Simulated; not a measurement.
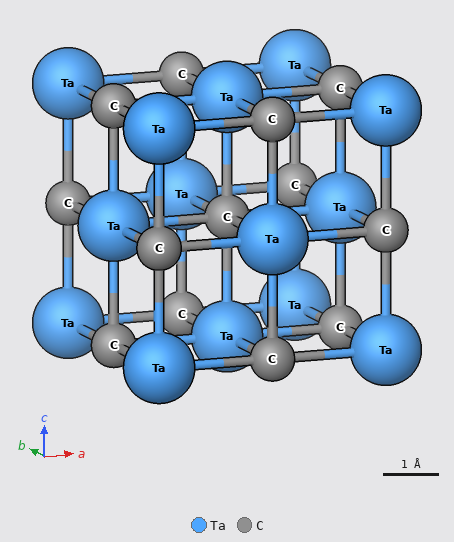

*The input geometry (ball-and-stick view of the cell 4 times as large as that of the calculation, set on its symmetry axes, seen slightly off an axis).*

Near neighbours in the crystal (not all of them lie inside the picture): Ta has 6 C at 2.22 Å; C has 6 Ta at 2.22 Å.

Elastic-constant calculation, with input and output: TaC

System: TaC (Fm-3m, 2 atoms in the cell).
Method: DFT, r2SCAN, paw_fr, spin-orbit coupling.

The structure derives from an entry of the Crystallography Open Database. The run did not end well.

### Input file
```yaml
crystal:
  lattice:
    - [0.0, 2.22052478031, 2.22052478031]
    - [2.22052478031, 0.0, 2.22052478031]
    - [2.22052478031, 2.22052478031, 0.0]
  atoms:
    - { symbol: Ta, position: [0.0, 0.0, 0.0] }
    - { symbol: C, position: [0.5, 0.5, 0.5] }
kpoints:
  mp_grid: { grid: [18, 18, 18] }
scf:
  occupations: { method: fermi_dirac, width: 0.05 }
  algorithm: density_mixing
hamiltonian:
  xc: r2scan
  pseudopotentials: { kind: paw_fr }
elastic:
  mode: relaxed_ion
  stencil: two_point
  amplitude: 0.005
magnetization:
  noncollinear: true
  spin_orbit: true
basis:
  ecutwfc: "51.4 Ry"
```

Machine: 1 thread of Arm Neoverse V2, 128 GiB of memory available, shared host.

Launch command:
```bash
dft run input.yaml --threads 1 --pin off --max-ram 2560MiB --backend cpu --events-out ev --progress --plain --runs-dir out
```

### The program's output
```
Engine: dft, aarch64-unknown-linux-gnu
Pseudopotentials: kind: paw_fr
Pseudopotential: Ta, paw_fr, valence charge 13, recommended cutoff 500 eV (meta_gga), Ta.paw#standard-fr
Pseudopotential: C, paw_fr, valence charge 4, recommended cutoff 500 eV (meta_gga), C.paw#standard-fr
Functional definition: r2SCAN
  parameter k0 = 0.174
  parameter k1 = 0.065
  parameter a1 = 4.9479
  exchange = r2scan_x(k0 = k0, k1 = k1, a1 = a1)
  correlation = r2scan_c
non-collinear run that drives no moment, with spin-orbit: no starting moment large enough to seed its density (crystal.atoms[].spin), no starting occupations that ask for one, no magnetisation constraint and no magnetic field, so the semilocal B_xc is pinned to zero
Crystal: 2 atoms, lattice volume = 21.898 Å³
Basis set: ecut = 699.3326265218916 eV, 941 PW (Γ), exchange–correlation on 120×120×120 points (64 copies of the dense FFT grid, shifted against one another)
Bands: 26, of which v1, the nominal top of the filled ones, is band 17 counted from 1 (16 counted from 0)
Symmetry: 48 space group operations + 48 with time reversal
Magnetic group: BNS 225.117 (UNI 1619), of the structure as read, at distance tolerance 2.8e-5 Å
k-points: 195 of 5832
Projection manifold: j_resolved (fully-relativistic pseudo-atomic orbitals)
Non-local potential: Ta, projectors of the file, l = 0: 3, l = 1: 4, l = 2: 4, l = 3: 2
Non-local potential: C, projectors of the file, l = 0: 2, l = 1: 4, l = 2: 2
PAW form: soft (Blöchl's): semilocal exchange-correlation on the pseudo side does not see the compensation charge
PAW frozen core: Ta, regenerated for the run's functional (the file was generated under x = pbe(κ = 0.804, μ = 0.2195149727645171), c = pbe(β = 0.06672455060314922))
PAW frozen core: C, regenerated for the run's functional (the file was generated under x = pbe(κ = 0.804, μ = 0.2195149727645171), c = pbe(β = 0.06672455060314922))
PAW one-centre angular grid: Ta, 590 points (default); XC on 160 Gauss nodes
PAW one-centre angular grid: C, 302 points (default); XC on 249 of its mesh's 2573 points in the sphere
Initial density: superposition of atomic densities (chi_scale 0.1, normalization cell, long waves kept (reshape's long-wave potential 0.00 eV rms))
Initial wavefunctions: pseudopotential atomic-orbital guess
Functional: x = r2scan, c = r2scan; τ floored in thin density (d = 2e-4 eV/Å³)
SCF iter   1: F=—  HF=-10174.022843 eV  |F-HF|=—  |Δ(HF+E_count)|=         —  Δρ=1.05e-1  dr2=3.28e0  dr2_τ=1.12e-1  dr2_m=0.00e0 (ungated)  ethr=3.10e-3  |M|=0.00e0 ∫|m|=0.00e0 μB  |m|>n=0.0e0 m-floor=0.0e0 τ_xc=0.0e0  β_m=0.30  ⟨swp⟩=6.3  Hψ=13340  notcnv=0  defer=2
preconditioner: auto → none  [metal: Δε(μ)=0.050 eV  Ē_g=11.718 eV  σ=0.050 eV  W_gap=0.24  n_scr=8 (ndim 8)  ℏωp=23.8 eV  f_vac=0.000  D(μ)=0.48/eV (n_scr^D=0)  sad-step TF]
SCF iter   2: F=—  HF=-10173.618563 eV  |F-HF|=—  |Δ(HF+E_count)|=   4.04e-1  Δρ=6.43e-2  dr2=1.19e0  dr2_τ=1.21e-2  dr2_m=0.00e0 (ungated)  ethr=3.10e-3  |M|=0.00e0 ∫|m|=0.00e0 μB  |m|>n=0.0e0 m-floor=0.0e0 τ_xc=0.0e0  β_m=0.53  ⟨swp⟩=2.2  Hψ=4773  notcnv=0  defer=500
SCF iter   3: F=—  HF=-10173.424892 eV  |F-HF|=—  |Δ(HF+E_count)|=   1.94e-1  Δρ=1.16e-2  dr2=1.22e-2  dr2_τ=4.99e-4  dr2_m=0.00e0 (ungated)  ethr=3.10e-3  |M|=0.00e0 ∫|m|=0.00e0 μB  |m|>n=0.0e0 m-floor=0.0e0 τ_xc=0.0e0  β_m=0.68  ⟨swp⟩=2.1  Hψ=3809  notcnv=0  defer=500
SCF iter   4: F=—  HF=-10173.438029 eV  |F-HF|=—  |Δ(HF+E_count)|=   1.31e-2  Δρ=2.54e-3  dr2=1.24e-3  dr2_τ=1.89e-5  dr2_m=0.00e0 (ungated)  ethr=7.18e-5  |M|=0.00e0 ∫|m|=0.00e0 μB  |m|>n=0.0e0 m-floor=0.0e0 τ_xc=0.0e0  β_m=0.68  ⟨swp⟩=2.2  Hψ=4541  notcnv=0  defer=494
SCF iter   5: F=—  HF=-10173.438358 eV  |F-HF|=—  |Δ(HF+E_count)|=   3.29e-4  Δρ=3.54e-4  dr2=1.26e-5  dr2_τ=1.97e-7  dr2_m=0.00e0 (ungated)  ethr=7.31e-6  |M|=0.00e0 ∫|m|=0.00e0 μB  |m|>n=0.0e0 m-floor=0.0e0 τ_xc=0.0e0  β_m=0.84  ⟨swp⟩=2.2  Hψ=3336  notcnv=0  defer=494
SCF iter   6: F=—  HF=-10173.438388 eV  |F-HF|=—  |Δ(HF+E_count)|=   2.98e-5  Δρ=3.88e-5  dr2=1.89e-7  dr2_τ=7.43e-9  dr2_m=0.00e0 (ungated)  ethr=7.43e-8  |M|=0.00e0 ∫|m|=0.00e0 μB  |m|>n=0.0e0 m-floor=0.0e0 τ_xc=0.0e0  β_m=0.91  ⟨swp⟩=2.2  Hψ=3872  notcnv=0  defer=494
SCF iter   7: F=—  HF=-10173.438389 eV  |F-HF|=—  |Δ(HF+E_count)|=   7.15e-7  Δρ=7.74e-6  dr2=7.49e-9  dr2_τ=1.38e-10  dr2_m=0.00e0 (ungated)  ethr=1.11e-9  |M|=0.00e0 ∫|m|=0.00e0 μB  |m|>n=0.0e0 m-floor=0.0e0 τ_xc=0.0e0  β_m=0.95  ⟨swp⟩=2.2  Hψ=4020  notcnv=0  defer=494
SCF iter   8: F=—  HF=-10173.438389 eV  |F-HF|=—  |Δ(HF+E_count)|=   3.53e-8  Δρ=1.37e-6  dr2=4.53e-10  dr2_τ=6.39e-12  dr2_m=0.00e0 (ungated)  ethr=4.40e-11  |M|=0.00e0 ∫|m|=0.00e0 μB  |m|>n=0.0e0 m-floor=0.0e0 τ_xc=0.0e0  β_m=0.98  ⟨swp⟩=2.1  Hψ=3920  notcnv=0  defer=494
SCF iter   9: F=—  HF=-10173.438389 eV  |F-HF|=—  |Δ(HF+E_count)|=  2.11e-10  Δρ=1.03e-7  dr2=7.44e-13  dr2_τ=1.61e-13  dr2_m=0.00e0 (ungated)  ethr=2.67e-12  |M|=0.00e0 ∫|m|=0.00e0 μB  |m|>n=0.0e0 m-floor=0.0e0 τ_xc=0.0e0  β_m=0.99  ⟨swp⟩=2.8  Hψ=3973  notcnv=0  defer=494
SCF iter  10: F=-10173.438389 eV  HF=-10173.438389 eV  |F-HF|=5.46e-12  |Δ(HF+E_count)|=  1.09e-11  Δρ=1.42e-8  dr2=3.26e-14  dr2_τ=5.56e-15  dr2_m=0.00e0 (ungated)  ethr=1.00e-12  |M|=0.00e0 ∫|m|=0.00e0 μB  |m|>n=0.0e0 m-floor=0.0e0 τ_xc=0.0e0  ⟨swp⟩=11.2  Hψ=11685  notcnv=0
SCF 1 converged in 10 iterations: F = -10173.438389 eV  dr2 = 3.26e-14
  greatest PAW one-centre occupation: 0.998 electrons in one spin orbital (limit 2), on the Ta atom at site 0 (counted from 0), in its partial waves of l = 0
Projection manifold: j_resolved (fully-relativistic pseudo-atomic orbitals)
Initial density: handed on by an earlier stage of this run
Initial wavefunctions: those handed on with the density
iter 1 solved again at ethr=1.00e-12 eV; its pass at ethr=3.10e-3 eV (dr2=4.15e-14 eV) is discarded
SCF iter   1: F=—  HF=-10173.438389 eV  |F-HF|=—  |Δ(HF+E_count)|=         —  Δρ=1.43e-8  dr2=3.28e-14  dr2_τ=5.63e-15  dr2_m=0.00e0 (ungated)  ethr=1.00e-12  |M|=0.00e0 ∫|m|=0.00e0 μB  |m|>n=0.0e0 m-floor=0.0e0 τ_xc=0.0e0  β_m=0.30  ⟨swp⟩=2.6  Hψ=11914  notcnv=0
preconditioner: auto → none  [metal: Δε(μ)=0.006 eV  Ē_g=10.994 eV  σ=0.050 eV  W_gap=0.03  n_scr=8 (ndim 8)  ℏωp=23.8 eV  f_vac=0.000  D(μ)=0.90/eV (n_scr^D=8)]
SCF iter   2: F=-10173.438389 eV  HF=-10173.438389 eV  |F-HF|=7.28e-12  |Δ(HF+E_count)|=  1.09e-11  Δρ=8.42e-9  dr2=1.01e-14  dr2_τ=1.08e-16  dr2_m=0.00e0 (ungated)  ethr=1.00e-12  |M|=0.00e0 ∫|m|=0.00e0 μB  |m|>n=0.0e0 m-floor=0.0e0 τ_xc=0.0e0  ⟨swp⟩=4.0  Hψ=7651  notcnv=0
SCF 2 converged in 2 iterations: F = -10173.438389 eV  dr2 = 1.01e-14
Crystal: 2 atoms, lattice volume = 21.788 Å³
Basis set: ecut = 699.3326265218916 eV, 925 PW (Γ), exchange–correlation on 120×120×120 points (64 copies of the dense FFT grid, shifted against one another)
Symmetry: 16 space group operations + 16 with time reversal
k-points: 480 of 5832
Projection manifold: j_resolved (fully-relativistic pseudo-atomic orbitals)
iter 1 solved again at ethr=1.88e-6 eV; its pass at ethr=3.10e-3 eV (dr2=3.20e-4 eV) is discarded
SCF iter   1: F=—  HF=-10173.433305 eV  |F-HF|=—  |Δ(HF+E_count)|=         —  Δρ=1.31e-3  dr2=3.33e-4  dr2_τ=1.74e-4  dr2_m=0.00e0 (ungated)  ethr=1.88e-6  |M|=0.00e0 ∫|m|=0.00e0 μB  |m|>n=0.0e0 m-floor=0.0e0 τ_xc=0.0e0  β_m=0.30  ⟨swp⟩=2.0  Hψ=28217  notcnv=0  defer=1092
preconditioner: auto → none  [metal: Δε(μ)=0.013 eV  Ē_g=11.043 eV  σ=0.050 eV  W_gap=0.07  n_scr=8 (ndim 8)  ℏωp=23.9 eV  f_vac=0.000  D(μ)=0.88/eV (n_scr^D=8)]
SCF iter   2: F=—  HF=-10173.433990 eV  |F-HF|=—  |Δ(HF+E_count)|=   6.85e-4  Δρ=8.04e-4  dr2=1.10e-4  dr2_τ=4.68e-7  dr2_m=0.00e0 (ungated)  ethr=1.88e-6  |M|=0.00e0 ∫|m|=0.00e0 μB  |m|>n=0.0e0 m-floor=0.0e0 τ_xc=0.0e0  β_m=0.49  ⟨swp⟩=2.1  Hψ=9041  notcnv=0  defer=1092
SCF iter   3: F=—  HF=-10173.433978 eV  |F-HF|=—  |Δ(HF+E_count)|=   1.24e-5  Δρ=3.52e-4  dr2=3.31e-5  dr2_τ=9.14e-7  dr2_m=0.00e0 (ungated)  ethr=6.49e-7  |M|=0.00e0 ∫|m|=0.00e0 μB  |m|>n=0.0e0 m-floor=0.0e0 τ_xc=0.0e0  β_m=0.43  ⟨swp⟩=2.0  Hψ=7776  notcnv=0  defer=1092
SCF iter   4: F=—  HF=-10173.433971 eV  |F-HF|=—  |Δ(HF+E_count)|=   7.44e-6  Δρ=1.27e-4  dr2=2.93e-6  dr2_τ=5.48e-8  dr2_m=0.00e0 (ungated)  ethr=1.95e-7  |M|=0.00e0 ∫|m|=0.00e0 μB  |m|>n=0.0e0 m-floor=0.0e0 τ_xc=0.0e0  β_m=0.58  ⟨swp⟩=2.1  Hψ=7496  notcnv=0  defer=1092
SCF iter   5: F=—  HF=-10173.433970 eV  |F-HF|=—  |Δ(HF+E_count)|=   7.94e-7  Δρ=2.03e-5  dr2=5.50e-8  dr2_τ=1.07e-9  dr2_m=0.00e0 (ungated)  ethr=1.72e-8  |M|=0.00e0 ∫|m|=0.00e0 μB  |m|>n=0.0e0 m-floor=0.0e0 τ_xc=0.0e0  β_m=0.71  ⟨swp⟩=2.2  Hψ=7820  notcnv=0  defer=1092
SCF iter   6: F=—  HF=-10173.433970 eV  |F-HF|=—  |Δ(HF+E_count)|=   1.10e-7  Δρ=3.19e-6  dr2=1.66e-9  dr2_τ=6.73e-11  dr2_m=0.00e0 (ungated)  ethr=3.24e-10  |M|=0.00e0 ∫|m|=0.00e0 μB  |m|>n=0.0e0 m-floor=0.0e0 τ_xc=0.0e0  β_m=0.85  ⟨swp⟩=2.6  Hψ=9522  notcnv=0  defer=1092
SCF iter   7: F=—  HF=-10173.433970 eV  |F-HF|=—  |Δ(HF+E_count)|=  2.18e-10  Δρ=8.05e-7  dr2=1.69e-10  dr2_τ=1.92e-12  dr2_m=0.00e0 (ungated)  ethr=9.79e-12  |M|=0.00e0 ∫|m|=0.00e0 μB  |m|>n=0.0e0 m-floor=0.0e0 τ_xc=0.0e0  β_m=0.80  ⟨swp⟩=2.1  Hψ=8031  notcnv=0  defer=1092
SCF iter   8: F=—  HF=-10173.433970 eV  |F-HF|=—  |Δ(HF+E_count)|=  7.28e-12  Δρ=3.39e-7  dr2=2.82e-11  dr2_τ=2.70e-13  dr2_m=0.00e0 (ungated)  ethr=9.97e-13 (applied; sched 1.00e-12)  |M|=0.00e0 ∫|m|=0.00e0 μB  |m|>n=0.0e0 m-floor=0.0e0 τ_xc=0.0e0  β_m=0.90  ⟨swp⟩=2.4  Hψ=7726  notcnv=0  defer=1092
SCF iter   9: F=—  HF=-10173.433970 eV  |F-HF|=—  |Δ(HF+E_count)|=  3.64e-12  Δρ=1.04e-7  dr2=2.60e-12  dr2_τ=2.79e-14  dr2_m=0.00e0 (ungated)  ethr=1.66e-13 (applied; sched 1.00e-12)  |M|=0.00e0 ∫|m|=0.00e0 μB  |m|>n=0.0e0 m-floor=0.0e0 τ_xc=0.0e0  β_m=0.95  ⟨swp⟩=2.0  Hψ=7662  notcnv=0  defer=1238
SCF iter  10: F=-10173.433970 eV  HF=-10173.433970 eV  |F-HF|=3.64e-12  |Δ(HF+E_count)|=  3.64e-12  Δρ=8.12e-9  dr2=1.10e-14  dr2_τ=4.00e-16  dr2_m=0.00e0 (ungated)  ethr=1.00e-12  |M|=0.00e0 ∫|m|=0.00e0 μB  |m|>n=0.0e0 m-floor=0.0e0 τ_xc=0.0e0  ⟨swp⟩=3.1  Hψ=24216  notcnv=0
SCF 3 converged in 10 iterations: F = -10173.433970 eV  dr2 = 1.10e-14
Crystal: 2 atoms, lattice volume = 22.007 Å³
Projection manifold: j_resolved (fully-relativistic pseudo-atomic orbitals)
iter 1 solved again at ethr=1.28e-9 eV; its pass at ethr=3.10e-3 eV (dr2=2.18e-7 eV) is discarded
SCF iter   1: F=—  HF=-10173.440225 eV  |F-HF|=—  |Δ(HF+E_count)|=         —  Δρ=4.34e-5  dr2=2.23e-7  dr2_τ=4.64e-8  dr2_m=0.00e0 (ungated)  ethr=1.28e-9  |M|=0.00e0 ∫|m|=0.00e0 μB  |m|>n=0.0e0 m-floor=0.0e0 τ_xc=0.0e0  β_m=0.30  ⟨swp⟩=2.0  Hψ=26933  notcnv=0  defer=1218
preconditioner: auto → none  [metal: Δε(μ)=0.012 eV  Ē_g=10.944 eV  σ=0.050 eV  W_gap=0.06  n_scr=8 (ndim 8)  ℏωp=23.7 eV  f_vac=0.000  D(μ)=0.89/eV (n_scr^D=8)]
SCF iter   2: F=—  HF=-10173.440226 eV  |F-HF|=—  |Δ(HF+E_count)|=   9.04e-7  Δρ=2.86e-5  dr2=7.23e-8  dr2_τ=7.56e-9  dr2_m=0.00e0 (ungated)  ethr=1.28e-9  |M|=0.00e0 ∫|m|=0.00e0 μB  |m|>n=0.0e0 m-floor=0.0e0 τ_xc=0.0e0  β_m=0.43  ⟨swp⟩=2.5  Hψ=9024  notcnv=0  defer=1218
SCF iter   3: F=—  HF=-10173.440226 eV  |F-HF|=—  |Δ(HF+E_count)|=   5.73e-7  Δρ=1.22e-5  dr2=1.90e-8  dr2_τ=2.25e-9  dr2_m=0.00e0 (ungated)  ethr=4.25e-10  |M|=0.00e0 ∫|m|=0.00e0 μB  |m|>n=0.0e0 m-floor=0.0e0 τ_xc=0.0e0  β_m=0.40  ⟨swp⟩=2.0  Hψ=7649  notcnv=0  defer=1218
SCF iter   4: F=—  HF=-10173.440226 eV  |F-HF|=—  |Δ(HF+E_count)|=   1.01e-7  Δρ=4.03e-6  dr2=1.26e-9  dr2_τ=2.02e-10  dr2_m=0.00e0 (ungated)  ethr=1.11e-10  |M|=0.00e0 ∫|m|=0.00e0 μB  |m|>n=0.0e0 m-floor=0.0e0 τ_xc=0.0e0  β_m=0.50  ⟨swp⟩=2.7  Hψ=7926  notcnv=0  defer=1218
SCF iter   5: F=—  HF=-10173.440226 eV  |F-HF|=—  |Δ(HF+E_count)|=   1.73e-8  Δρ=9.60e-7  dr2=2.64e-11  dr2_τ=1.21e-11  dr2_m=0.00e0 (ungated)  ethr=7.40e-12  |M|=0.00e0 ∫|m|=0.00e0 μB  |m|>n=0.0e0 m-floor=0.0e0 τ_xc=0.0e0  β_m=0.64  ⟨swp⟩=2.1  Hψ=7981  notcnv=0  defer=1218
SCF iter   6: F=—  HF=-10173.440226 eV  |F-HF|=—  |Δ(HF+E_count)|=   1.25e-9  Δρ=1.50e-7  dr2=5.23e-12  dr2_τ=1.05e-13  dr2_m=0.00e0 (ungated)  ethr=1.55e-13 (applied; sched 1.00e-12)  |M|=0.00e0 ∫|m|=0.00e0 μB  |m|>n=0.0e0 m-floor=0.0e0 τ_xc=0.0e0  β_m=0.78  ⟨swp⟩=2.1  Hψ=9194  notcnv=0  defer=1236
SCF iter   7: F=—  HF=-10173.440226 eV  |F-HF|=—  |Δ(HF+E_count)|=  1.82e-12  Δρ=3.61e-8  dr2=2.44e-13  dr2_τ=5.45e-15  dr2_m=0.00e0 (ungated)  ethr=3.08e-14 (applied; sched 1.00e-12)  |M|=0.00e0 ∫|m|=0.00e0 μB  |m|>n=0.0e0 m-floor=0.0e0 τ_xc=0.0e0  β_m=0.82  ⟨swp⟩=2.1  Hψ=7564  notcnv=0  defer=1236
```

### What the run reported

```csv
quantity,value
outcome,stopped at the time limit
space group (tolerance 0.01 Å),Fm-3m (225)
wall time,7 min
peak memory,1.3 GiB
```

### What went wrong

Settings chosen away from the usual ones: hamiltonian.pseudopotentials = {"kind": "paw_fr"}, magnetization = {"noncollinear": true, "spin_orbit": true}, scf.algorithm = "density_mixing", basis.ecutwfc = "51.4 Ry". The run was cut off by its time limit, so the output is incomplete.
